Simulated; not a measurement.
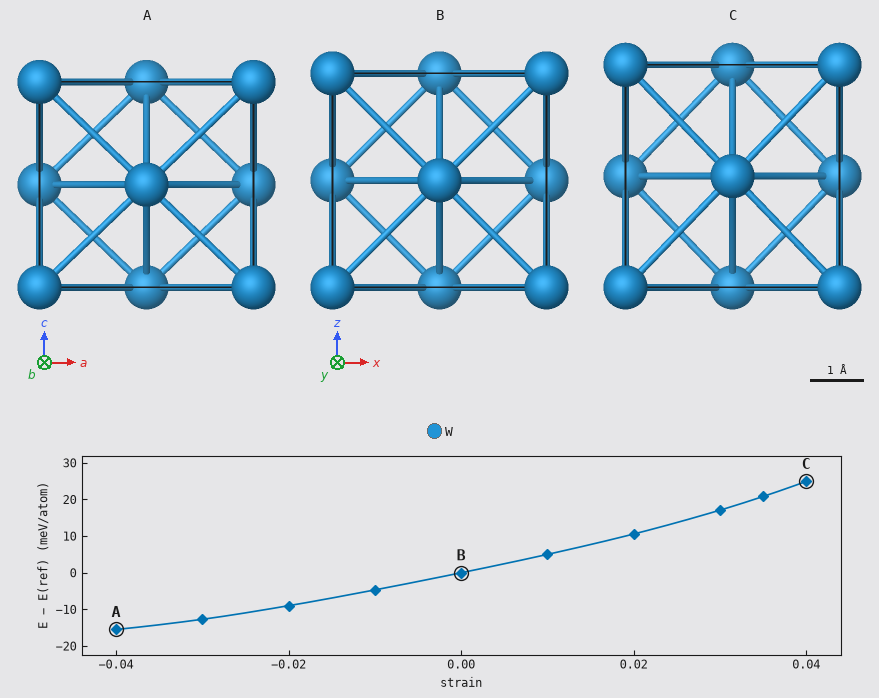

Crystalline W (Fm-3m): the cell is strained along z alone, with the atoms kept at their fractional coordinates. x, y and z are the Cartesian axes of the input. The lettered frames are marked on the plot. The picture is a ball-and-stick view of the conventional cell (4 times the calculation's cell), seen along the b axis. Lengths and directions refer to the drawn axes.

The calculation used an electronic-structure code, DFT PBE, scalar-relativistic, plane waves, PAW. Settings: plane-wave cutoff 420 eV; k-point mesh 20 × 20 × 20; occupations gaussian; smearing width 0.15 eV; no spin polarisation. Energies (free energies at the smearing named) are counted from the cell as listed in its source, which wasn't relaxed.

Q: Read off the main features of the energy profile.

A: The lowest computed point lies at the strain −0.04 (−15.5 meV/atom). The energy is still falling at the end of the range, so the minimum along this coordinate lies there or beyond. The end points stand at −15.5 meV/atom (−0.04) and 24.9 meV/atom (0.04). The unrelaxed reference is under a pressure of −4.6 GPa, which tilts the curve. The distortion takes the space group from Fm-3m to I4/mmm. At the strain −0.04 the cell of the drawing goes c 4.060 → 3.898 Å.

The computed points:

| strain | E − E(ref) (meV/atom) |
| --- | --- |
| −0.040 | −15.5 |
| −0.030 | −12.7 |
| −0.020 | −9.0 |
| −0.010 | −4.7 |
| 0.000 | 0.0 |
| 0.010 | 5.0 |
| 0.020 | 10.6 |
| 0.030 | 17.1 |
| 0.035 | 20.8 |
| 0.040 | 24.9 |

Timing: 10 of the runs behind this (PBE single point) took 4 to 12 s of wall time each (median 8.6 s), on one thread (processor not recorded). Launch command: `dft run input.yaml --threads 1 --pin off --max-ram 1228MiB --backend cpu --events-out ev --progress --plain --runs-dir out`. The program was a development build.
